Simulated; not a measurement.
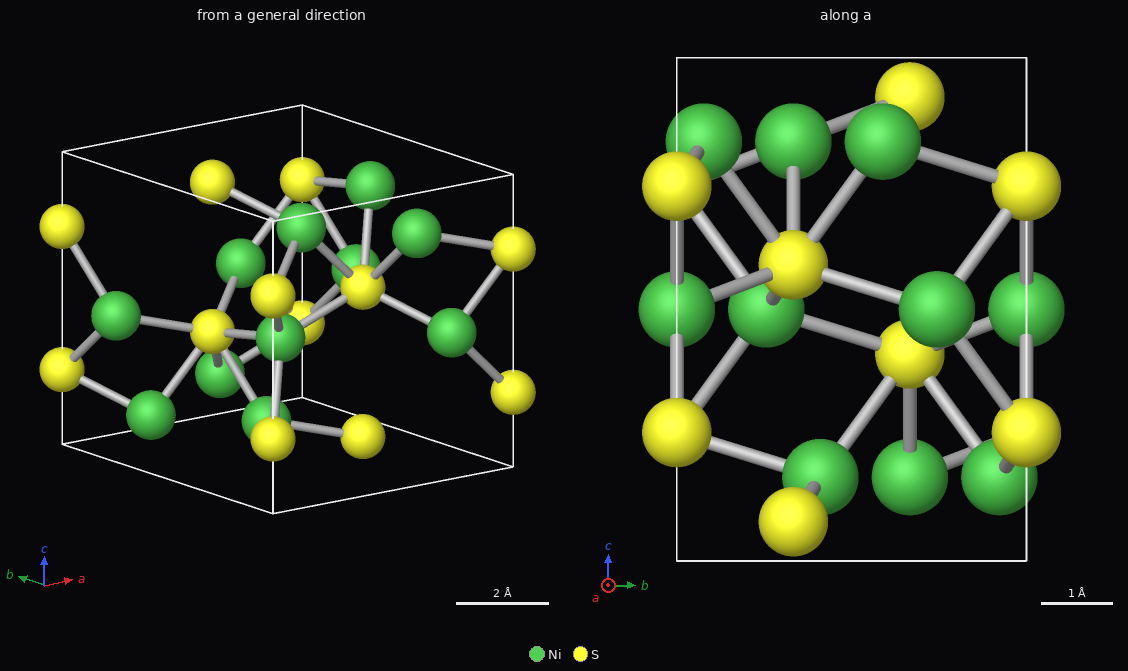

This ball-and-stick model is shown from a general direction and along the a axis. The conventional unit cell is outlined; an atom on or near a face, edge or corner is repeated at each equivalent position.

Edges and angles: a = 5.723 Å, b = 5.723 Å, c = 7.135 Å, α = 90.00°, β = 90.00°, γ = 120.00°.

Q: What composition does the cell have?

A: Ni3S2. The cell holds 9 Ni, 6 S, counting shared atoms by their share.

Q: What are the crystal system and the lattice centring?

A: Rhombohedral (trigonal R) lattice; the crystal system is trigonal.

Q: Which space group does it belong to?

A: R32 (No. 155), with Ni on 9e and S on 6c.

Q: What are the neighbours of S?

A: Each S has six Ni at about 2.3 Å.

Q: What kind of network do the bonds form?

A: The bonds build a three-dimensional framework.

Provenance: a structure listed in the Materials Project. It is drawn as it came out of a relaxation with the program, DFT PBE, scalar-relativistic, plane waves, PAW.

The PBE cell relaxation behind this (5 atoms in its input) took 85 s of wall time on one thread of Arm Neoverse V2, with a peak memory of 0.44 GiB. The host was shared, so the time is rough. The program was a development build.
